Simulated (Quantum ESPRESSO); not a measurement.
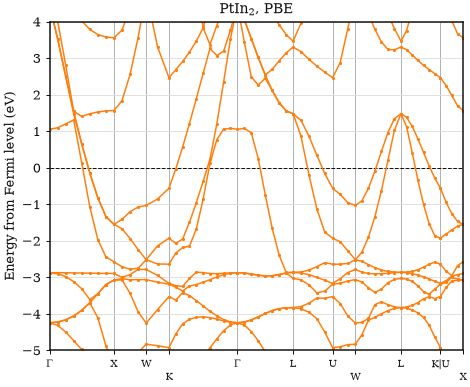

Band structure. Energies are counted from the Fermi level. The path has few k points, so lines between them are rough.

Q: Which Bravais lattice do the labels of the path belong to?

A: A face-centred cubic lattice: the path Γ–X–W–K–Γ–L–U–W–L–K|U–X runs through the special points of its Brillouin zone.

System: fluorite-type PtIn$_{2}$, space group Fm-3m (No. 225), 3 atoms in the primitive cell.

```xyz
3
Lattice="0.0000 3.1820 3.1820 3.1820 0.0000 3.1820 3.1820 3.1820 0.0000" Properties=species:S:1:pos:R:3 pbc="T T T"
Pt    0.0000    0.0000    0.0000
In    4.7730    4.7730    4.7730
In    1.5910    1.5910    1.5910
```

Quantum ESPRESSO 7.5; PBE, PseudoDojo 0.4.1 SR PBE standard, no spin polarisation, no spin-orbit coupling, 7×7×7 k mesh, 1143 eV cutoff, Fermi-Dirac smearing of 0.05 eV.

Q: Metal, semiconductor or insulator?

A: A metal: bands cross the Fermi level along this path.

Q: Which levels at L lie nearest to the Fermi level?

A: At L the nearest levels lie 2.86 eV below and 1.48 eV above the Fermi level.

Spin-orbit coupling is left out, which matters for Pt and In. The cell is at 6 GPa in this functional. Bands are joined in order of energy, so crossings between the computed points show as kinks or gaps.

Cost: the PBE band structure behind this (3 atoms in its input) took 5.3 min (wall time) on one thread of Arm Neoverse V1. The host was shared, so the time is rough.
